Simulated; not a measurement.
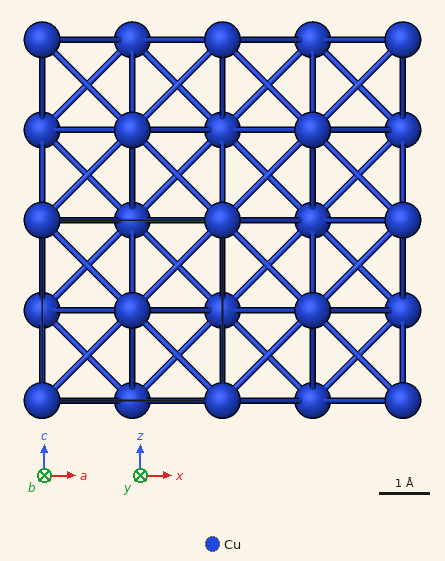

A crystal of Cu (Fm-3m): the cell is strained equally along x and y and separately along z, with the atoms kept at their fractional coordinates. x, y and z are the Cartesian axes of the input. The picture shows the reference cell. A ball-and-stick model of the conventional cell (4 times the calculation's cell), repeated 2 × 2 × 2 with one cell outlined, seen along the b axis. Lengths and directions refer to the drawn axes.

The calculation used DFT PBE, scalar-relativistic, plane waves, PAW. Set-up: plane-wave cutoff 420 eV; k-point mesh 22 × 22 × 22; occupations gaussian; smearing width 0.15 eV; no spin polarisation. Energies (free energies at the smearing named) are counted from the cell as listed in its source, which wasn't relaxed.

```
CELL_PARAMETERS angstrom
0.00000 1.80750 1.80750
1.80750 0.00000 1.80750
1.80750 1.80750 0.00000
ATOMIC_POSITIONS crystal
Cu 0.00000 0.00000 0.00000
```

### What energies does the calculation give on a grid with rows −0.030, −0.015, 0.000, 0.015, 0.030 and columns −0.030, −0.015, 0.000, 0.015, 0.030 (strain along x and y; strain along z)?

Rows: strain along x and y; columns: strain along z; values in meV/atom.

|  | −0.030 | −0.015 | 0.000 | 0.015 | 0.030 |
| --- | --- | --- | --- | --- | --- |
| −0.030 | 62.0 | 44.5 | 31.2 | 21.7 | 16.0 |
| −0.015 | 29.7 | 17.7 | 9.5 | 4.8 | 3.3 |
| 0.000 | 10.6 | 3.6 | 0.0 | −0.4 | 2.1 |
| 0.015 | 2.8 | 0.4 | 1.1 | 4.6 | 10.6 |
| 0.030 | 5.0 | 6.8 | 11.3 | 18.4 | 27.7 |

In pairs of (strain along x and y; strain along z): the lowest computed point lies at (0.000, 0.015) (−0.4 meV/atom), the highest at (−0.030, −0.030) (62.0 meV/atom). The valley is tilted: raising the in-plane strain is made harder by raising the strain along z. Over the ranges scanned the energy rises more along the first axis, the in-plane strain. The pressure runs from −8.9 GPa at (0.030, 0.030) to 19.0 GPa at (−0.030, −0.030).

Run times: 22 of the runs behind this (PBE single point) took 2 to 7.4 s of wall time each (median 5.1 s), on one thread of Intel Xeon Platinum 8259CL (Skylake/Cascade Lake) or Intel Xeon Platinum 8488C (Sapphire Rapids). Launch command: `dft run input.yaml --threads 1 --pin off --max-ram 2560MiB --backend cpu --events-out ev --progress --plain --runs-dir out`. The hosts were shared with other jobs. The program was a development build.
